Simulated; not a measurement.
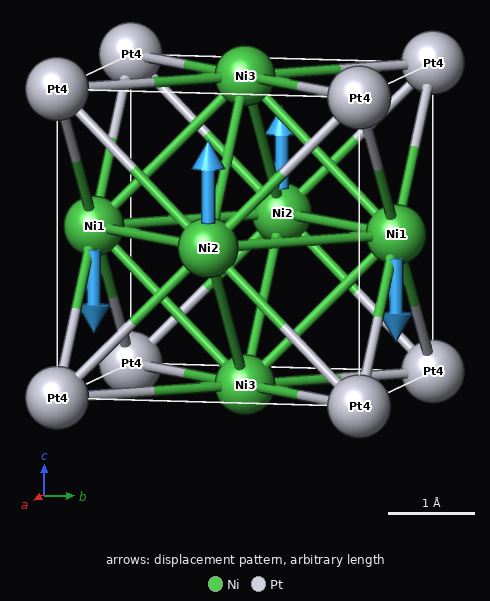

Lattice vibrations of a crystal of Ni$_{3}$Pt, space group Pm-3m (No. 221), at the zone centre. The optical levels lie at 149 (×3), 211 (×3), 247 (×3) cm⁻¹. One mode is drawn. The blue arrows give the relative displacements of the atoms. Style: ball-and-stick. Shown: the cell of the calculation, slightly off an axis.

All numbers below come from DFT PBE, scalar-relativistic, plane waves, PAW. Set-up: plane-wave cutoff 420 eV; k-point mesh 12 × 12 × 12; occupations gaussian; smearing width 0.2 eV; collinear spin.

The frequencies depend somewhat on the k-mesh and the smearing.

Question: To which level does it belong?

Answer: The level at 211 cm⁻¹. This is the T₂u mode (triply degenerate; one member of the set is drawn), optical level 2 of 3, counted from below, silent by symmetry (neither infrared- nor Raman-active). The Pt atoms stay at rest; all motion is along c; atoms of one kind move against one another, with no net shift of their sublattice.

Time and hardware: the PBE phonon run behind this needed 7.9 min of wall time on one thread of AMD EPYC 9R45 (Zen 5), with a peak memory of 2.5 GiB. Command: `dft run input.yaml --threads 1 --pin off --max-ram 2560MiB --backend cpu --events-out ev --progress --plain --runs-dir out`. The host was shared, and the program was a development build.
